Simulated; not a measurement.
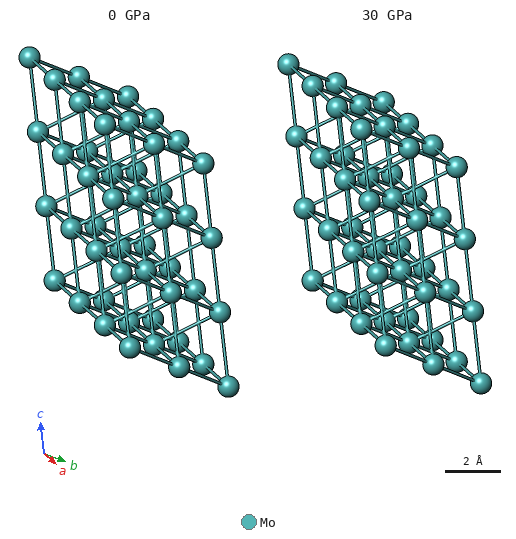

Crystalline Mo (set up in Im-3m), relaxed (cell and atoms) at several target pressures. The picture shows the first and the last member. A ball-and-stick model of the cell of the calculation, repeated 3 × 2 × 3 with one cell outlined, seen slightly off an axis.

Computed with an electronic-structure code: PBE, built-in PAW. Settings: plane-wave cutoff 420 eV; k-point mesh 12 × 12 × 12; occupations fermi-dirac; smearing width 0.05 eV; no spin polarisation; cell and atoms relaxed; force threshold 0.01 eV/Å.

```tsv
pressure (GPa)	volume (Å³/atom)	a (Å)
0	15.781	2.737
2	15.659	2.730
5	?	?
10	15.230	2.705
20	14.767	2.677
30	14.366	2.652
```

Estimate the missing row from the others, and compare with the calculation.

Murnaghan's form V = V₀(1 + B′P/B₀)^(−1/B′), with V₀ = 15.781 Å³ from the row at zero pressure, fits the other rows with B₀ = 261 GPa and B′ = 4.18 (largest miss 0.003 Å³). At 5 GPa it gives 15.781 × (1 + 4.18 × 5/261)^(−1/4.18) = 15.493 Å³ per atom. The calculation gives 15.489 Å³/atom (a = 2.720 Å). The estimate is 0.004 Å³/atom too high. From the first member to the last: Mo–Mo 3.160 → 3.063 Å, Mo–Mo 2.737 → 2.652 Å.

The whole series:

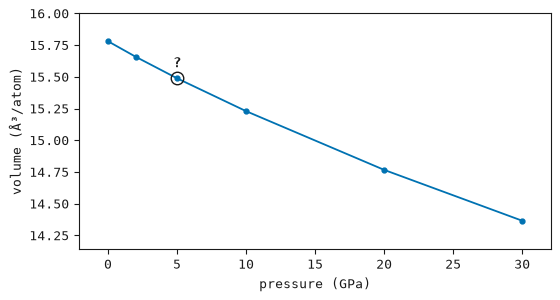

Whether another phase lies lower wasn't checked.

Run times: 6 timed runs behind this (PBE cell relaxation) took 2 to 2.8 s of wall time each (median 2.3 s), on 2 threads of Arm Neoverse V2. Launch command: `dft run input.yaml --threads 2 --pin off --max-ram 5632MiB --backend cpu --events-out ev --progress --plain --runs-dir out`. The hosts were shared, so the times are rough. The program was a development build.
